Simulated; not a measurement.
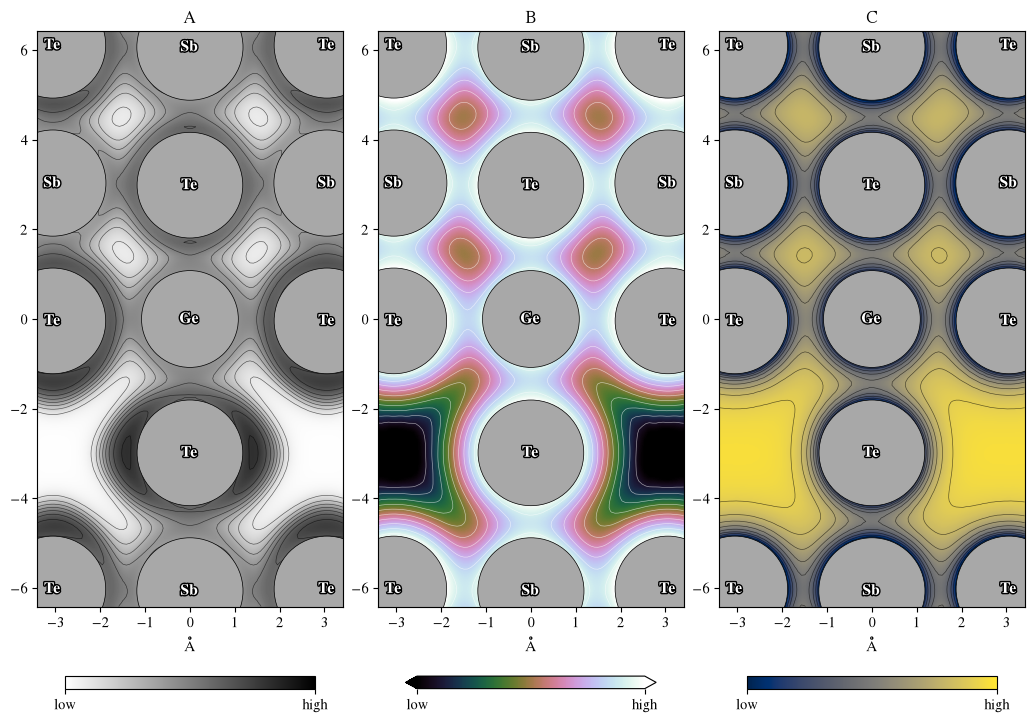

GeSb₂Te₄: 3 fields on the (010) plane of the conventional cell, with unlabelled colour scales. Grey discs cover the atomic cores.

Space group I-4m2; a cell that goes back to a database of computed crystals (as listed there, or changed since), not necessarily the ambient phase.

All numbers below come from an electronic-structure code, DFT PBE, scalar-relativistic, plane waves, PAW.

```
Ge Sb Te
1.0
     6.11672    0.00000    0.00000
     0.00000    6.11672    0.00000
     0.00000    0.00000   12.13178
Ge Sb Te
2 4 8
Direct
  0.00000 0.00000 0.00000
  0.50000 0.50000 0.50000
  0.00000 0.00000 0.50000
  0.50000 0.50000 0.00000
  0.50000 0.00000 0.25000
  0.00000 0.50000 0.75000
  0.00000 0.50000 0.00348
  0.50000 0.00000 0.50348
  0.00000 0.00000 0.24616
  0.50000 0.50000 0.74616
  0.00000 0.50000 0.49652
  0.50000 0.00000 0.99652
  0.00000 0.00000 0.75384
  0.50000 0.50000 0.25384
```

### Which field does each panel show? The fields are: electron localisation function, electrostatic potential energy of an electron and valence pseudo-density.

Panel A: electron localisation function. Panel B: valence pseudo-density. Panel C: electrostatic potential energy of an electron (low next to the atoms, rising into the space between them). From the grid: Ge–Te (2.99 Å): ρ is about 0.26 e/Å³ halfway; the ELF peaks at about 0.60 in the valence shell of Te, 1.3 Å from its nucleus, and is about 0.50 at the midpoint. Sb–Te (3.06 Å): ρ at the midpoint is about 0.27 e/Å³; the ELF peaks at about 0.60 in the valence shell of Te, 1.3 Å from its nucleus, and is about 0.50 at the midpoint.

Cost: a run of the PBE cell relaxation behind this (7 atoms in its input) took 4.7 min (wall time) on 2 threads of Arm Neoverse V1, with a peak memory of 0.96 GiB. Command: `dft run input.yaml --threads 2 --pin off --max-ram 5120MiB --backend cpu --events-out ev --progress --plain --runs-dir out`. The host was shared, so the time is rough. The program was a development build.
